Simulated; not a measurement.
The structure in question:

```cif
data_structure
_symmetry_space_group_name_H-M 'P 1'
_symmetry_Int_Tables_number 1
_cell_length_a 2.4335
_cell_length_b 2.4335
_cell_length_c 8.5471
_cell_angle_alpha 90.000
_cell_angle_beta 90.000
_cell_angle_gamma 120.000
_cell_volume 43.84
loop_
_atom_site_label
_atom_site_type_symbol
_atom_site_fract_x
_atom_site_fract_y
_atom_site_fract_z
_atom_site_occupancy
C1 C 0.33333 0.66667 0.83293 1
C2 C 0.00000 0.00000 0.83374 1
C3 C 0.00000 0.00000 0.16626 1
C4 C 0.66667 0.33333 0.16707 1
C5 C 0.66667 0.33333 0.49960 1
C6 C 0.33333 0.66667 0.50040 1
```

Q: Say what kind of structure these coordinates give.

A: The element is carbon. The lattice is rhombohedral (trigonal R) and the space group R-3m (No. 166). The cell holds six atoms. C bonds to three C in a trigonal planar arrangement at 1.41 Å. The contacts within bonding distance build C layers parallel to (001).

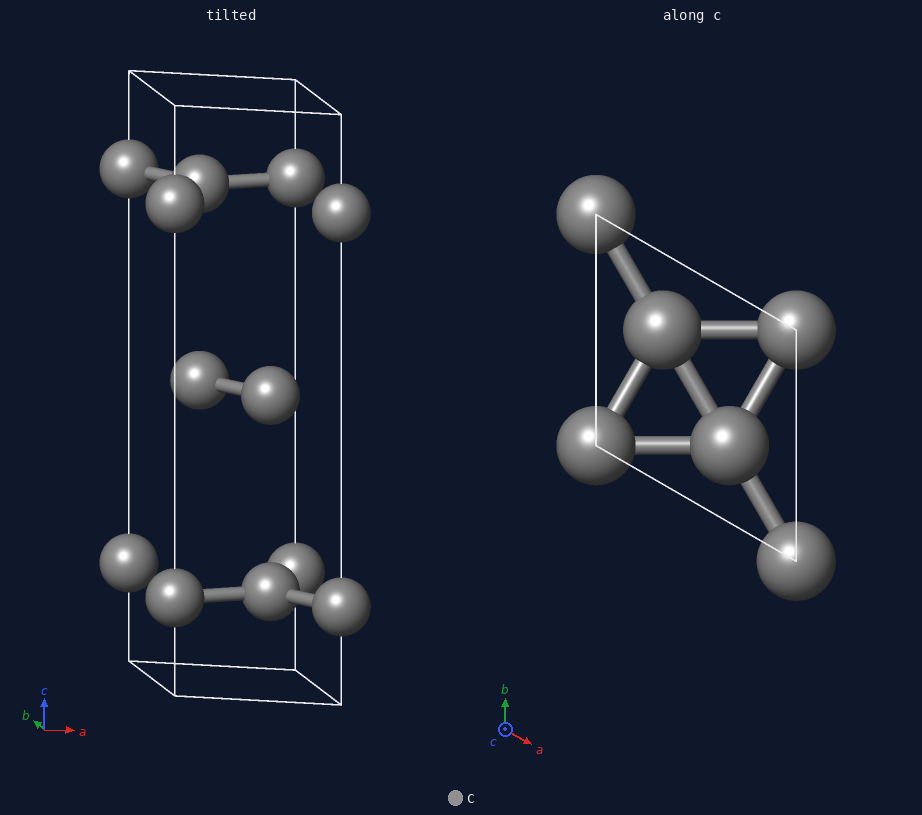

The structure above is drawn in ball-and-stick style and viewed slightly off an axis and along the c axis. Lines trace the edges of the conventional unit cell. Colours: carbon grey.

It goes back to a structure as deposited in the Crystallography Open Database. It was relaxed with DFT PBEsol, scalar-relativistic, plane waves, PAW under a constraint or pressure on the cell, so some stress remains.

At this level of theory the cell isn't at rest (compressed, at 15 GPa), so its distances can differ from those at equilibrium, the more so the softer the solid.

The PBEsol cell relaxation behind this (2 atoms in its input) took 55 s on one thread of Intel Xeon at 2.7 GHz, with a peak memory of 0.41 GiB. Command: `dft run input.yaml --threads 1 --pin off --max-ram 3072MiB --backend cpu --events-out ev --progress --plain --runs-dir out`. The host was shared, so the time is rough. The program was a development build.
